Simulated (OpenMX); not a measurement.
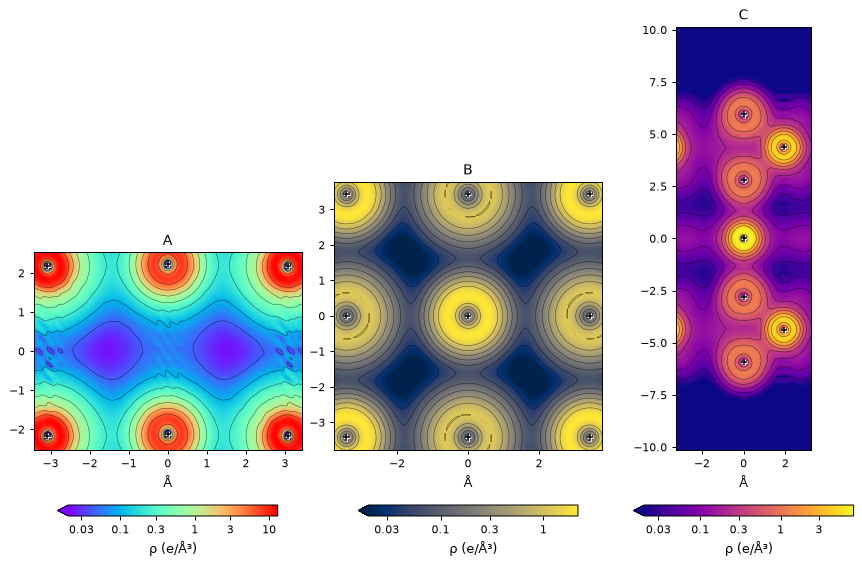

The valence pseudo-density of 3 systems, each on a plane through atoms (crosses mark nuclei in the plane).

The calculation used Kohn-Sham DFT of a periodic cell, PBE, OpenMX 2013 PBE set in OpenMX 3.8.5.

System 1: InTe, the (100) plane of the conventional cell. Space group Imm2; changed on purpose from its base cell (atom 1 moved by [0.0, 0.0354, 0.0354] A).

System 2: Nb₂InS₄ (slab), the (110) plane of the calculation cell, a cut from vacuum to vacuum. 

```xyz
7
Lattice="3.3389 0.0000 0.0000 -1.6694 2.8915 0.0000 0.0000 0.0000 26.8756" Properties=species:S:1:pos:R:3 pbc="T T T"
S     0.0000    1.9277    7.4999
Nb    1.6694    0.9638    9.0649
S     0.0000    1.9277   10.6301
In    0.0000    1.9277   13.4378
S     0.0000    1.9277   16.2455
Nb    1.6694    0.9638   17.8107
S     0.0000    1.9277   19.3757
```

System 3: RbBr, the (010) plane of the conventional cell. Space group Fm-3m.

```
Rb Br
1.0
     6.85400    0.00000    0.00000
     0.00000    6.85400    0.00000
     0.00000    0.00000    6.85400
Rb Br
4 4
Direct
  0.00000 0.00000 0.00000
  0.50000 0.50000 0.00000
  0.50000 0.00000 0.50000
  0.00000 0.50000 0.50000
  0.50000 0.00000 0.00000
  0.00000 0.50000 0.00000
  0.00000 0.00000 0.50000
  0.50000 0.50000 0.50000
```

Question: Match each panel to its system.

Answer: Panel A is system 1, InTe: the plane holds Te and In. Panel B is system 3, RbBr: the plane holds Rb and Br. Rb–Br (3.43 Å): ρ at the midpoint is about 0.08 e/Å³. Panel C is system 2, Nb₂InS₄: the plane holds S, Nb and In. Nb–S (2.48 Å): ρ at the midpoint is about 0.49 e/Å³.

Run times: 3 timed runs behind this (PBE single point; inputs of 2 to 7 atoms) took 90 s to 6.5 min of wall time each, on one thread of Arm Neoverse V1. Launch command of the longest: `openmx Nb2InS4.dat -nt 1 > Nb2InS4.std`. The hosts were shared with other jobs, which can slow a run.
